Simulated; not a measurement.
System: GeSe, space group Pnma, 8 atoms in the cell.

```cif
data_structure
_symmetry_space_group_name_H-M 'Pnma'
_symmetry_Int_Tables_number 62
_cell_length_a 10.7900
_cell_length_b 3.8200
_cell_length_c 4.3800
_cell_angle_alpha 90.000
_cell_angle_beta 90.000
_cell_angle_gamma 90.000
_cell_volume 180.53
loop_
_atom_site_label
_atom_site_type_symbol
_atom_site_symmetry_multiplicity
_atom_site_Wyckoff_symbol
_atom_site_fract_x
_atom_site_fract_y
_atom_site_fract_z
_atom_site_occupancy
Se1 Se 4 c 0.14800 0.25000 0.50300 1
Ge1 Ge 4 c 0.87900 0.25000 0.10600 1
```

revPBE, built-in PAW, no spin polarisation, no spin-orbit coupling, 3×7×6 k mesh, 420 eV cutoff, Fermi-Dirac smearing of 0.05 eV.

Predict the main features of the band structure and density of states. The path is Γ–X–S–Y–Γ–Z–U–R–T–Z|Y–T|U–X|S–R.

The bands leave a gap. The gap along this path is 0.68 eV and indirect, from the valence-band top between Y and Γ to the conduction-band bottom at Γ; the smallest direct gap is 0.76 eV, at Γ. At Γ the top valence band lies only 0.08 eV lower. The top valence band spans 1.6 eV and the lowest conduction band 2.3 eV. The direct gaps are 3.12 eV at U, 2.78 eV at Z and 2.39 eV at X.

Spin-orbit coupling is left out, which matters for Se and Ge. The PAW data sets were made with another functional. LDA, GGA and most meta-GGA functionals understate gaps. The cell is at 5 GPa in this functional. In reduced coordinates of the cell that was run, X is (0, 0.5, 0), S is (0, 0.5, 0.5), Y is (0, 0, 0.5), Z is (0.5, 0, 0), U is (0.5, 0.5, 0), R is (0.5, 0.5, 0.5) and T is (0.5, 0, 0.5).

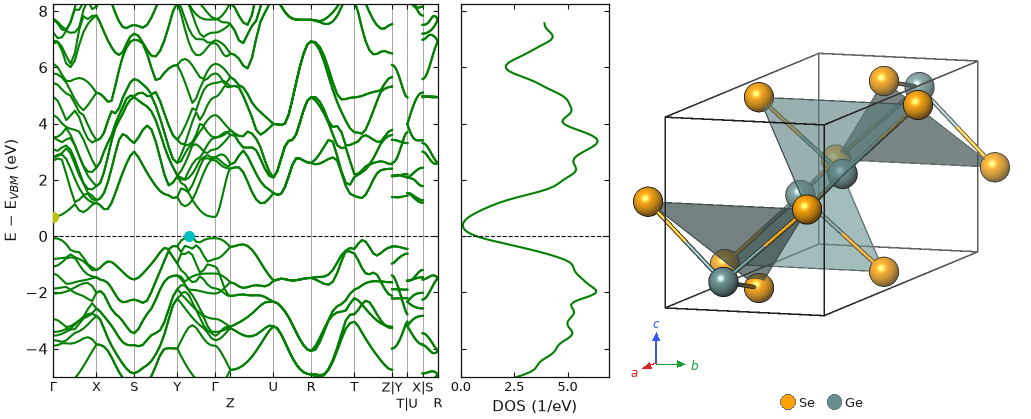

Band structure and density of states, beside the structure. Energies are counted from the top of the valence band. The DOS curve is built from the levels of the k mesh with Gaussians 0.55 eV wide, which also blur the band edges; ripples of that width can come from the mesh.

The revPBE band structure behind this (8 atoms in its input) took 23 s on 4 threads of Intel Xeon at 2.7 GHz, with a peak memory of 1.2 GiB. The command was `dft run input.yaml --threads 4 --pin off --max-ram 11264MiB --backend cpu --events-out ev --progress --plain --runs-dir out`. The host was shared, so the time is rough. The program was a development build.
